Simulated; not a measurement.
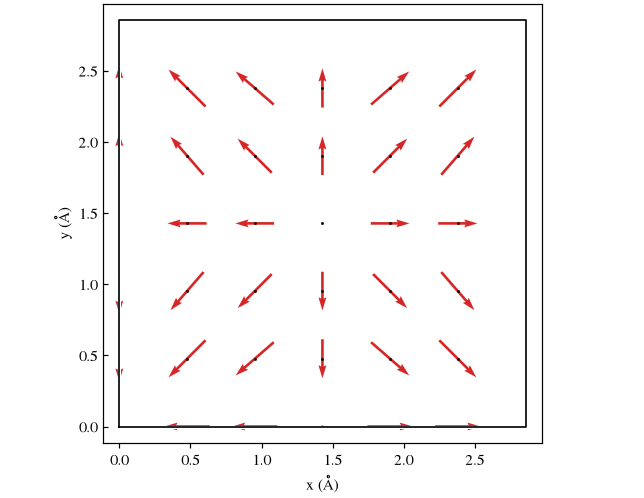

Cl on a Ti(100) slab cut from the Fm-3m phase, its upper half relaxed before the scan (12 atoms of substrate and one adsorbate in a 2 × 2 cell). Cl is moved over the surface cell at a fixed height above a rigid substrate; the origin of the map has the adsorbate above Ti9; the height is held at 3.00 Å. Places are given modulo a cell vector. The map is drawn in real space over the plane of the surface. The scan uses a 6 × 6 grid; 10 points were computed and 26 follow by symmetry. Places are given in fractions of the 1 × 1 surface cell. The runs have no spin polarisation, so an open-shell adsorbate far from the surface lies too high. At a fixed height the lowest place need not be the adsorption site. These are results of DFT PBE+D3(BJ), scalar-relativistic, plane waves, PAW, not measurements. Settings: cutoff 420 eV, k-mesh 5×5×1, gaussian smearing 0.1 eV, no spin polarisation.

The picture shows dots at the grid points, arrows along the force (downhill), their lengths compressed, the outline of one cell of the plane.

> The arrows alone are given. Where is the energy lowest?

The arrows converge at the top site over a surface Ti atom, (0/6, 0/6) of the cell vectors (read from the interpolated surface).

The energy map of the same scan:

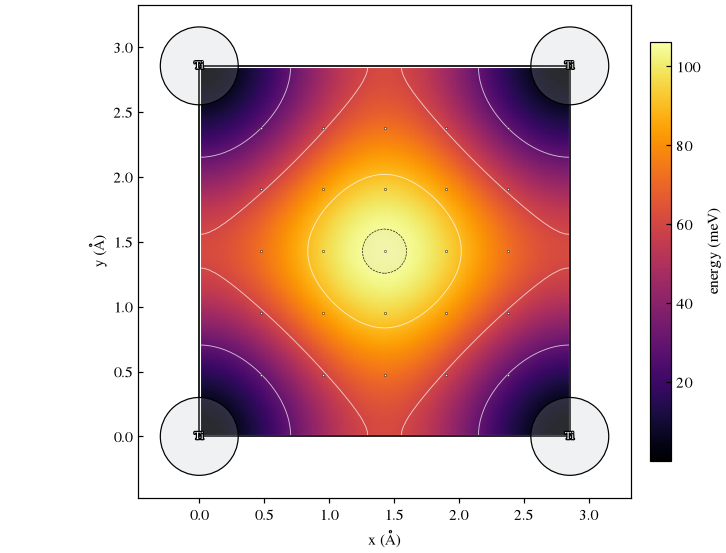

Energies are in meV, from the lowest grid point; between grid points the surface is interpolated.

PAW datasets: the set soft_1.

Time and hardware: the run behind this (13 atoms in its input) took 15 min of wall time on 2 threads of Intel Xeon at 2.5 GHz (Skylake/Cascade Lake). Launch command: `dft run input.yaml --threads 2 --pin off --max-ram 6144MiB --backend cpu --events-out ev --progress --plain --runs-dir out`. The host was shared, so the time is rough. The program was a development build.
